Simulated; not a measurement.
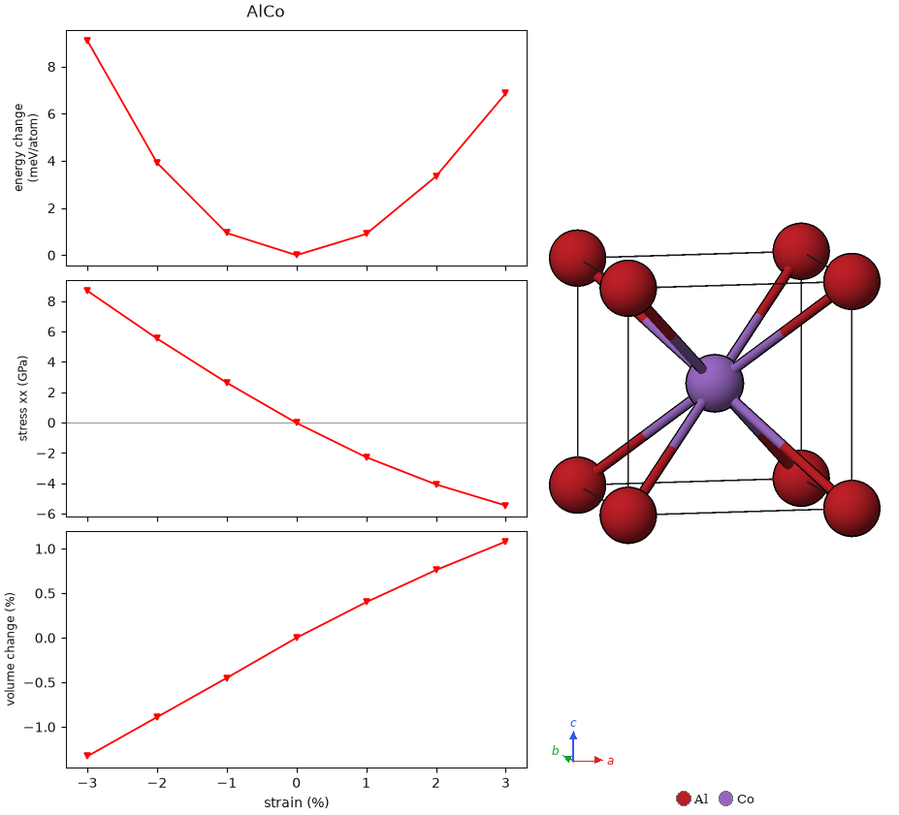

The figure shows the energy change, stress xx and volume change against strain for AlCo, space group Pm-3m (No. 221). The cell is drawn beside the plot.

Cell as given: a = 2.823 Å, b = 2.823 Å, c = 2.823 Å, α = 90.00°, β = 90.00°, γ = 90.00°; 2 atoms.

Method: energy, stress and cell of a relaxed crystal along a series of strains, atoms and what the cell freedom names relaxed within the symmetry; stress is positive in compression; plane waves with PAW datasets, Γ-centred k mesh; energies extrapolated to zero smearing. Level: PBEsol, no spin polarisation.

- wave cutoff: 420 eV
- k mesh: 18×18×18
- occupations: Gaussian
- smearing width: 0.1 eV
- strain kind: uniaxial along a
- cell freedom: lengths b and c free, angles held

Is the starting structure at a minimum along this coordinate?

Answer. Yes: the energy rises on both sides of the starting structure, which is therefore a minimum along this path.

How does the stress xx vary with strain?

Answer. It falls from 8.69 GPa at strain −3 % to −5.46 GPa at 3 %, and changes sign near 0 %.

How does the volume change vary with strain?

Answer. It rises from −1.33 % at strain −3 % to 1.08 % at 3 %.

Is there a gap?

Answer. No, the levels on the k mesh show a metal at every point.

Caveats: no spin polarisation, a magnetic state may lie lower.

Wall time of the runs with 2 atoms in the input: PBEsol single point, 4.2 s; PBEsol cell relaxation (6 runs), 33 to 44 s each. They ran on one thread of Intel Xeon Platinum 8488C (Sapphire Rapids). Launch command: `dft run input.yaml --threads 1 --pin off --max-ram 2560MiB --backend cpu --events-out ev --progress --plain --runs-dir out`. Each time covers all that its run computed. The hosts were shared, and the program was a development build.
